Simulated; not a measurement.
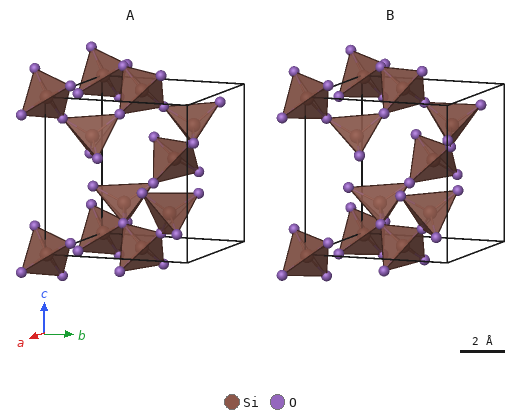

Two geometries of a defect cell of composition Si7O16 (cell charge −1), drawn at one scale. One is the start of a relaxation, the other its converged end. A polyhedral model of the cell of the calculation, seen slightly off an axis.

All numbers below come from DFT PBEsol, scalar-relativistic, plane waves, PAW. Settings: plane-wave cutoff 420 eV; k-point mesh 2 × 2 × 2; occupations gaussian; smearing width 0.02 eV; mesh shifted by (0.5, 0.5, 0.5); collinear spin; atoms relaxed in a fixed cell; force threshold 0.03 eV/Å; at most 40 steps.

### Which of the two is the end point?

Structure B is the relaxed one. After 16 accepted moves (20 points after the start) the energy has fallen by 0.387 eV per cell of the calculation. The largest force component goes from 1.6 to 0.027 eV/Å. The line search rejected the trial steps at points 3, 6, 13, 18 of the run, counted from 0. An O atom moves most: 0.49 Å roughly along +b. By element the largest moves are O 0.49 Å, Si 0.22 Å. The cell doesn't change. Among the contacts that change: O–Si 1.672 → 1.623 Å, O–Si 1.676 → 1.649 Å, O–Si 1.612 → 1.633 Å, O–Si 1.629 → 1.649 Å. Among the angles between lasting bonds that change: Si–O–Si 144.0° → 134.3°, Si–O–Si 155.0° → 162.7°, Si–O–Si 158.7° → 165.6°.

Limits of the set-up: the periodic images lie only 7.0 Å apart, so the values are limited by the cell's size; the cell is charged, on a uniform background, and energies carry no finite-size correction.

Timing: the PBEsol relaxation behind this (23 atoms in its input) took 2.4 min of wall time on 8 threads of Arm Neoverse V1, with a peak memory of 1.4 GiB. Command: `dft run input.yaml --threads 8 --pin off --max-ram 16384MiB --backend cpu --events-out ev --progress --plain --runs-dir out`. The host was shared, so the time is rough. The program was a development build.
